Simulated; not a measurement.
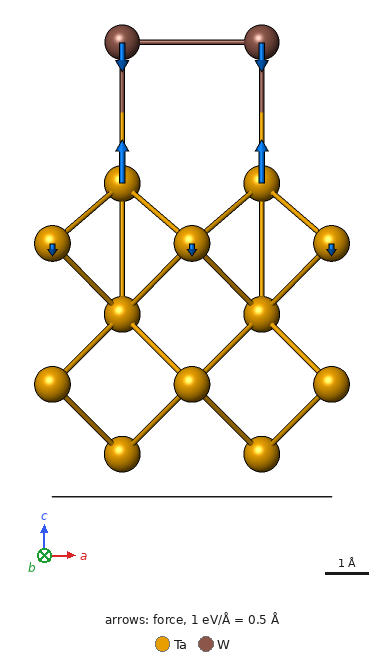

Starting geometry of a slab of composition Ta5W (cut from the Im-3m phase) with the computed forces as blue arrows. Style: ball-and-stick. Shown: the 2 × 2 repeat of the cell, outlined in the plane, without the vacuum, along the b axis.

Case: W put at a top Ta site. The slab is the (1 0 0) face of Ta with W on it. 2 atoms are held fixed.

Method: DFT PBEsol, scalar-relativistic, plane waves, PAW. (plane-wave cutoff 420 eV; k-point mesh 9 × 9 × 1; occupations gaussian; smearing width 0.1 eV; collinear spin; dipole correction; atoms relaxed in a fixed cell; force threshold 0.03 eV/Å; at most 70 steps)

> What follows when this structure is relaxed?

It isn't relaxed: the largest force vector, on a Ta atom, is 2.09 eV/Å. The final displacements follow the starting forces only in part (cosine between the two patterns 0.76). The largest move is that of the W atom, 0.70 Å along the normal (−c). Largest moves by element: W 0.70 Å, Ta 0.19 Å. The lattice vectors keep their values. Some distances before and after: Ta–W 3.320 → 2.426 Å, Ta–Ta 3.077 → 3.303 Å, Ta–Ta 2.715 → 2.847 Å, Ta–Ta 3.313 → 3.265 Å. Among the angles between lasting bonds that change: Ta–Ta–Ta 117.4° → 109.1°, Ta–Ta–W 121.3° → 125.4°, Ta–Ta–Ta 74.3° → 70.4°. Over 5 accepted moves (6 points after the start) the energy falls by 1.325 eV per cell of the calculation. The largest force component goes from 2.1 to 0.014 eV/Å. The line search rejected the trial step at point 5 of the run, counted from 0. The program noted that the starting moments weren't kept. The run may lie on a higher electronic state than the lowest, so the end point isn't shown to be the ground-state structure. Cost: 12 min on 1 thread of Intel(R) Xeon(R) Processor @ 2.70GHz, with other jobs on the host, peak memory 0.72 GiB.

Limits of the set-up: the periodic images lie only 3.3 Å apart, so the values are limited by the cell's size.
